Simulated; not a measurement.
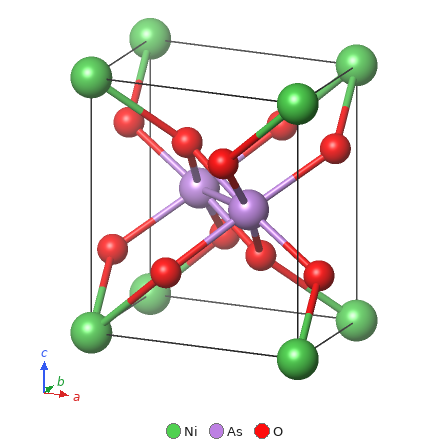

System: NiAs₂O₆, space group P-31m (No. 162). The picture shows the cell.

The given structure:
```yaml
crystal:
  lattice:
    - [4.77613, 0.00000, 0.00000]
    - [-2.38806, 4.13625, 0.00000]
    - [0.00000, 0.00000, 4.42010]
  atoms:
    - { symbol: Ni, position: [0.00000, 0.00000, 0.00000] }
    - { symbol: As, position: [0.33333, 0.66667, 0.50000] }
    - { symbol: As, position: [0.66667, 0.33333, 0.50000] }
    - { symbol: O, position: [0.36123, 0.36123, 0.72796] }
    - { symbol: O, position: [0.63877, 0.00000, 0.72796] }
    - { symbol: O, position: [0.00000, 0.63877, 0.72796] }
    - { symbol: O, position: [0.36123, 0.00000, 0.27204] }
    - { symbol: O, position: [0.00000, 0.36123, 0.27204] }
    - { symbol: O, position: [0.63877, 0.63877, 0.27204] }
```

Input of one of the runs behind the figure:
```
crystal:
  lattice:
    - [4.7761260733, 0.0, 0.0]
    - [-2.3880630366, 4.1362465111, 0.0]
    - [0.0, 0.0, 4.42010369]
  atoms:
    - { symbol: Ni, position: [0.0, 0.0, 0.0], spin: 2.0 }
    - { symbol: As, position: [0.3333333333, 0.6666666667, 0.5] }
    - { symbol: As, position: [0.6666666667, 0.3333333333, 0.5] }
    - { symbol: O, position: [0.36122723, 0.36122723, 0.72796343] }
    - { symbol: O, position: [0.63877277, 0.0, 0.72796343] }
    - { symbol: O, position: [0.0, 0.63877277, 0.72796343] }
    - { symbol: O, position: [0.36122723, 0.0, 0.27203657] }
    - { symbol: O, position: [0.0, 0.36122723, 0.27203657] }
    - { symbol: O, position: [0.63877277, 0.63877277, 0.27203657] }
basis:
  ecutwfc: 420
kpoints:
  mp_grid: { grid: [6, 6, 6] }
hamiltonian:
  xc: pbe
scf:
  occupations: { method: gaussian, width: 0.02 }
output:
  forces: true
  stress: true
  eigenvalues: true
  populations: true
magnetization:
  spin_polarized: true
relax:
  adjacent_minimum: "off"
  f_tol: 0.01
  max_steps: 60
  cell: { stress_tol: 0.05 }
```

Launched with:
```bash
dft run input.yaml --threads 2 --pin off --max-ram 5120MiB --backend cpu --events-out ev --progress --plain --runs-dir out
```

Computed with an electronic-structure code: several magnetic starts of one crystal ranked with cell and atoms relaxed in each order, signs over the magnetic atoms (u up, d down); plane-wave DFT of a periodic cell. Level: PBE.

cell charge 0 e; exact exchange fraction 0; potentials PAW default; wave cutoff 420 eV; k mesh 6x6x6; k shift none; occupation rule Gaussian; occupation width 0.02 eV.

What does the calculation give for the energy above the lowest of each magnetic start? The cases: non-magnetic; ferromagnetic.

Among these starts the lowest is ferromagnetic; non-magnetic is 99.01 meV/atom higher. The largest site moment, in μB, is 0.000 for non-magnetic and 1.626 for ferromagnetic. The final order is non-magnetic for non-magnetic and ferromagnetic for ferromagnetic.

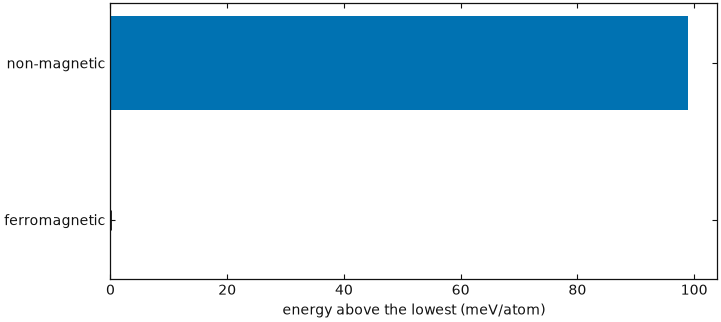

Timing: of two timed runs behind this (PBE cell relaxation; inputs of 9 atoms), the shorter took 36 s of wall time and the longer 80 s, on 2 threads of AMD EPYC 7B13 (Zen 3). The hosts were shared with other jobs. The program was a development build.
